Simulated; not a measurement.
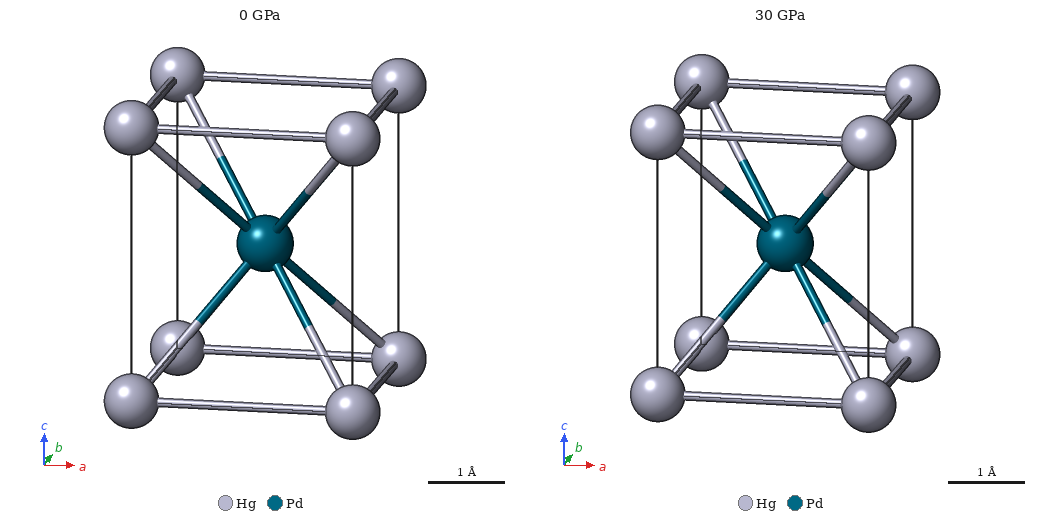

HgPd, CuAu (L1₀) type, space group P4/mmm (No. 123), relaxed (cell and atoms) under a series of hydrostatic pressures; the conventional cell is drawn at the lowest and the highest, to one scale (sticks follow a distance rule). The start was a structure as deposited in the Crystallography Open Database.

Alike in all runs: unnamed code; functional PBEsol; potentials built-in PAW; cutoff 420 eV; k mesh 9 × 9 × 7 on the run's cell of 2 atoms; occupations fermi-dirac, width 0.05 eV; no spin polarisation; no spin-orbit coupling.

| pressure (GPa) | volume (Å³/atom) | a (Å) | c (Å) |
| --- | --- | --- | --- |
| 0.0 | 16.953 | 3.008 | 3.748 |
| 2.0 | 16.732 | 2.994 | 3.732 |
| 5.0 | 16.434 | 2.976 | 3.712 |
| 10.0 | ? | ? | ? |
| 20.0 | 15.312 | 2.903 | 3.633 |
| 30.0 | 14.767 | 2.867 | 3.594 |

Fit a third-order Birch-Murnaghan equation to the rows given and use it to fill in the volume that is left out.

The fit gives V0 = 16.95 Å³/atom, B0 = 148 GPa and B0′ = 5.6, which puts the volume at 10.0 GPa at 16.00 Å³/atom. The run gave volume 16.002 Å³/atom; a 2.948 Å; c 3.681 Å.

Which axis yields most up to 30 GPa?

The a axis: a −4.7 %, c −4.1 %, against −12.9 % in volume.

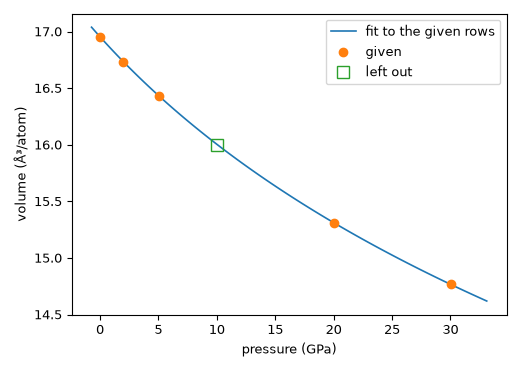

Volume against pressure, with the fit. The structure was kept in its own symmetry, so a change to another phase within this range wouldn't be seen.

Caveat: the plane-wave basis is chosen anew once the cell has moved, so the energies of steps on either side of that aren't comparable; spin-orbit coupling is left out, which matters for Hg, if less for volumes and forces than for levels.

Cost: 6 timed runs behind this (PBEsol cell relaxation; inputs of 2 atoms) needed 5.9 to 9 s of wall time each (median 6.7 s), on 2 threads of Intel Xeon Platinum 8488C (Sapphire Rapids). Launch command: `dft run input.yaml --threads 2 --pin off --max-ram 5632MiB --backend cpu --events-out ev --progress --plain --runs-dir out`. The hosts were shared with other jobs. The program was a development build.
